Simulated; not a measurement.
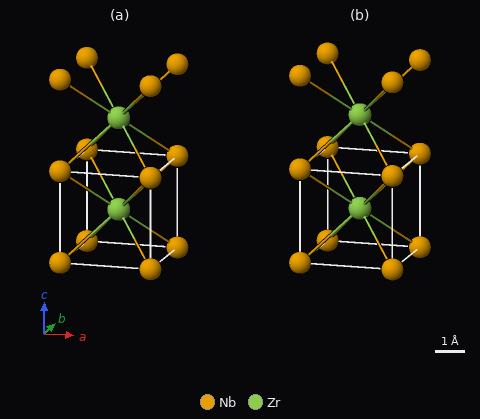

The structure of crystalline ZrNb (a generated structure, set up in Pm-3m) (coarse preliminary run) before (left) and after (right) a relaxation, at one scale.

A ball-and-stick model of the cell of the calculation, repeated 1 × 1 × 2 with one cell outlined, seen slightly off an axis.

Case: Ru → Zr on all its sites, cell and atoms relaxed.

These are results of an electronic-structure code, DFT r2SCAN, scalar-relativistic, plane waves, PAW, not measurements.

Input
```yaml
crystal:
  lattice:
    - [3.3606535116, 0.0, 0.0]
    - [0.0, 3.3606535116, 0.0]
    - [0.0, 0.0, 3.3606535116]
  atoms:
    - { symbol: Nb, position: [0.0, 0.0, 0.0] }
    - { symbol: Zr, position: [0.5, 0.5, 0.5] }
basis:
  ecutwfc: 500
kpoints:
  mp_grid: { grid: [6, 6, 6] }
hamiltonian:
  xc: r2scan
scf:
  occupations: { method: gaussian, width: 0.1 }
output:
  forces: true
  stress: true
  eigenvalues: true
relax:
  adjacent_minimum: "off"
  f_tol: 0.05
  max_steps: 60
  cell: { stress_tol: 0.5 }
```

Run as
```bash
dft run input.yaml --threads 1 --pin off --max-ram 2560MiB --backend cpu --events-out ev --progress --plain --runs-dir out
```

### What changed between the two?

The atoms keep their places relative to the cell (all moves are under 0.005 Å). Cell: a = b = c 3.361 → 3.433 Å (+2.1 %). Volume +6.6 %. Near-neighbour distances that change, for instance: Zr2–Zr2 3.361 → 3.433 Å, Nb1–Zr2 2.910 → 2.973 Å. The space group stays Pm-3m (No. 221). After 2 accepted moves (4 points after the start) the energy has fallen by 64.8 meV per cell of the calculation. All forces vanish by symmetry, so only the cell relaxes. The pressure goes from 8.87 to −0.08 GPa. The line search rejected the trial step at point 1 of the run, counted from 0. The SCF was repeated once at an unchanged geometry on a basis and grid sized afresh for the cell, which shifted the energy by 1.7 meV per cell of the calculation at most.

Timing: the r2SCAN cell relaxation behind this (2 atoms in its input) needed 17 s of wall time on one thread of Intel Xeon Platinum 8259CL (Skylake/Cascade Lake), with a peak memory of 0.47 GiB. The host was shared with other jobs. The program was a development build.
